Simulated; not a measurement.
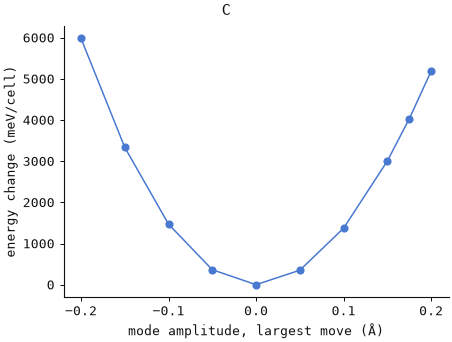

The picture above shows the energy change against mode amplitude for C, space group R-3m (No. 166).

Structure:
```yaml
crystal:
  lattice:
    - [1.25567, 0.72496, 10.33600]
    - [-1.25567, 0.72496, 10.33600]
    - [0.00000, -1.44992, 10.33600]
  atoms:
    - { symbol: C, position: [0.02482, 0.02482, 0.02482] }
    - { symbol: C, position: [0.97518, 0.97518, 0.97518] }
    - { symbol: C, position: [0.10870, 0.10870, 0.10870] }
    - { symbol: C, position: [0.89130, 0.89130, 0.89130] }
    - { symbol: C, position: [0.15837, 0.15837, 0.15837] }
    - { symbol: C, position: [0.84163, 0.84163, 0.84163] }
    - { symbol: C, position: [0.37485, 0.37485, 0.37485] }
    - { symbol: C, position: [0.62515, 0.62515, 0.62515] }
    - { symbol: C, position: [0.42533, 0.42533, 0.42533] }
    - { symbol: C, position: [0.57467, 0.57467, 0.57467] }
```

Displacement pattern for amplitude 1 (x, y, z for each atom, in the order of the cell):
```tsv
atom	x	y	z
C1	0.00	0.00	0.05
C2	0.00	0.00	-0.29
C3	0.00	0.00	0.93
C4	0.00	0.00	1.00
C5	0.00	0.00	-0.10
C6	0.00	0.00	-0.37
C7	0.00	0.00	0.13
C8	0.00	0.00	0.36
C9	0.00	0.00	-0.84
C10	0.00	0.00	-0.87
```

Computed with an electronic-structure code: a normal mode of the cell frozen into a crystal at growing amplitude, by plane-wave density functional theory with PAW datasets, free energies less that of the undisturbed cell, pressure positive in compression; scalar-relativistic. Level: r2SCAN, no spin polarisation.

- wave cutoff: 500 eV
- k mesh: 12×12×12
- occupations: Gaussian
- smearing width: 0.05 eV
- k shift: (0, 0, 0) (mesh steps)
- start: relaxed

From this curve and the settings, what does the calculation give for the force along the mode, pressure and gap on the k mesh at the same points?

The force along the mode falls from 61 eV/Å at mode amplitude −0.200 Å to −49 eV/Å at 0.200 Å, and changes sign near 0.000 Å. The pressure goes from 20.5 GPa at mode amplitude −0.200 Å to 16.8 GPa at 0.200 Å, not monotonically, with a low of 0.0 GPa at 0.000 Å. The gap on the k mesh stays open and runs from 1.253 eV at mode amplitude −0.200 Å to 1.672 eV at 0.200 Å, with its largest value, 4.738 eV, at 0.000 Å.

| mode amplitude, largest move (Å) | force along the mode (eV/Å) | pressure (GPa) | gap on the k mesh (eV) |
| --- | --- | --- | --- |
| −0.200 | 61 | 20.5 | 1.253 |
| −0.150 | 45 | 11.0 | 2.512 |
| −0.100 | 30 | 4.7 | 3.631 |
| −0.050 | 15 | 1.1 | 4.382 |
| 0.000 | 0 | 0.0 | 4.738 |
| 0.050 | −14 | 1.1 | 4.500 |
| 0.100 | −27 | 4.4 | 3.798 |
| 0.150 | −38 | 9.6 | 2.834 |
| 0.175 | −44 | 13.0 | 2.263 |
| 0.200 | −49 | 16.8 | 1.672 |

Run times: 10 of the runs behind this (r2SCAN single point; inputs of 10 atoms) took 8.5 to 17 s of wall time each (median 9.3 s), on 2 threads of AMD EPYC 9R45 (Zen 5) or Intel Xeon 6975P-C (Granite Rapids). Launch command: `dft run input.yaml --threads 2 --pin off --max-ram 5120MiB --backend cpu --events-out ev --progress --plain --runs-dir out`. The hosts were shared, and the program was a development build.
